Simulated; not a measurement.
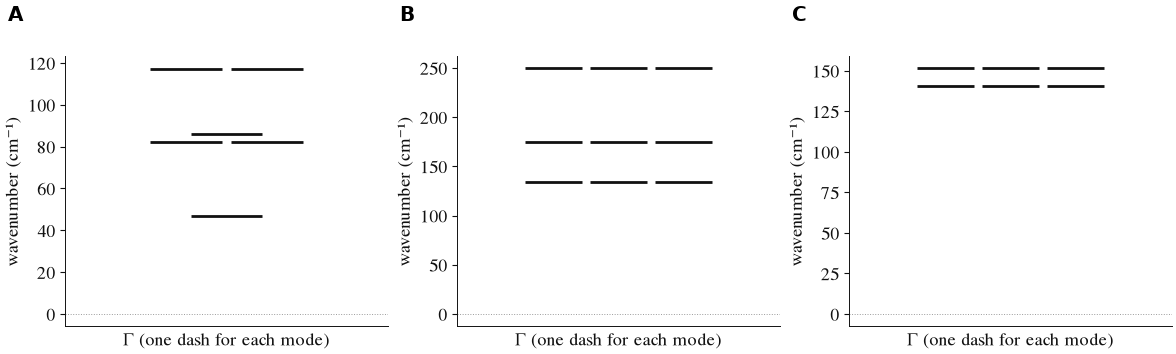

Each panel shows the zone-centre optical phonon frequencies (the three acoustic modes are left out) for one of these solids: BaAu₂, P6/mmm (No. 191), 26.7 Å³/atom; ScPt₃, Pm-3m (No. 221), 14.8 Å³/atom; Sn₂Pt, Fm-3m (No. 225), 21.5 Å³/atom.

Method: harmonic phonon frequencies at the zone centre with atoms at rest in the given cell, without the long-range term of polar modes, the three translations left out, imaginary frequencies are negative; plane waves with PAW datasets, Γ-centred k mesh. Level: LDA, no spin polarisation.

### Which panel belongs to which solid?

A is BaAu₂ (modes from 47.0 to 117.3 cm⁻¹); B is ScPt₃ (modes from 134.4 to 249.5 cm⁻¹); C is Sn₂Pt (modes from 140.6 to 151.4 cm⁻¹).

For BaAu₂, limits of the calculation: metal sensitive to the k mesh.

For ScPt₃, limits of the calculation: metal sensitive to the k mesh.

For Sn₂Pt, limits of the calculation: metal sensitive to the k mesh.

Time and hardware: 3 timed runs behind this (LDA phonon) took 76 s to 3.7 min of wall time each, on one thread of Arm Neoverse V1 or Arm Neoverse V2. The hosts were shared with other jobs. The program was a development build.
